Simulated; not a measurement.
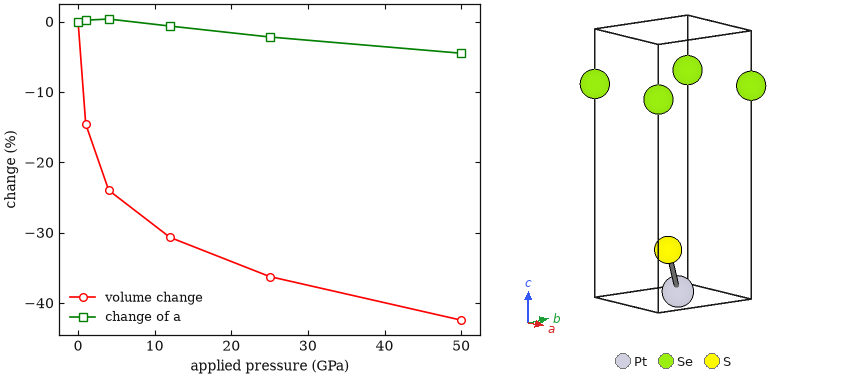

Plotted: volume change and change of a against applied pressure for PtSeS, space group P3m1 (No. 156). The conventional cell is drawn beside the plot.

Starting cell:
```cif
data_structure
_symmetry_space_group_name_H-M 'P 1'
_symmetry_Int_Tables_number 1
_cell_length_a 3.6644
_cell_length_b 3.6644
_cell_length_c 6.2918
_cell_angle_alpha 90.000
_cell_angle_beta 90.000
_cell_angle_gamma 120.000
_cell_volume 73.17
loop_
_atom_site_label
_atom_site_type_symbol
_atom_site_fract_x
_atom_site_fract_y
_atom_site_fract_z
_atom_site_occupancy
Pt1 Pt 0.33333 0.66667 0.00691 1
Se1 Se 0.00000 0.00000 0.79492 1
S1 S 0.66667 0.33333 0.19817 1
```

Computed with an electronic-structure code: volume, enthalpy and cell of a crystal along a series of hydrostatic pressures at zero temperature, keeping its symmetry; changes are against the given cell; the k mesh follows the cell and the gap; plane waves with PAW datasets, Γ-centred k mesh. Level: PBE, no spin polarisation.

wave cutoff 420 eV; occupations Gaussian; k mesh at zero pressure 9×9×4; smearing width at zero pressure 0.02 eV.

The change of b equals the change of a.

Question: What does the volume change do across the range?

Answer: It falls from 0.00 % at applied pressure 0 GPa to −42.45 % at 50 GPa.

Question: Read off the course of the change of a.

Answer: It goes from 0.00 % at applied pressure 0 GPa to −4.51 % at 50 GPa, not monotonically, with a high of 0.35 % at 4 GPa.

Caveats: a crossing between the sampled k points may be missed; coarse k mesh; narrow smearing for a metal; odd k mesh can miss points on the zone edge; weakly bound, no dispersion correction.

The computed values:

| applied pressure (GPa) | volume change (%) | change of a (%) |
| --- | --- | --- |
| 0 | 0.00 | 0.00 |
| 1 | −14.59 | 0.19 |
| 4 | −23.99 | 0.35 |
| 12 | −30.69 | −0.65 |
| 25 | −36.25 | −2.20 |
| 50 | −42.45 | −4.51 |

Time and hardware: 6 timed runs behind this (inputs of 3 atoms) needed 14 s to 1.9 min of wall time each (median 85 s), on one thread (processor not recorded). For example: PBE cell relaxation, 14 s. Launch command of the longest: `dft run input.yaml --threads 1 --pin off --max-ram 1331MiB --backend cpu --events-out ev --progress --plain --runs-dir out`. The program was a development build.
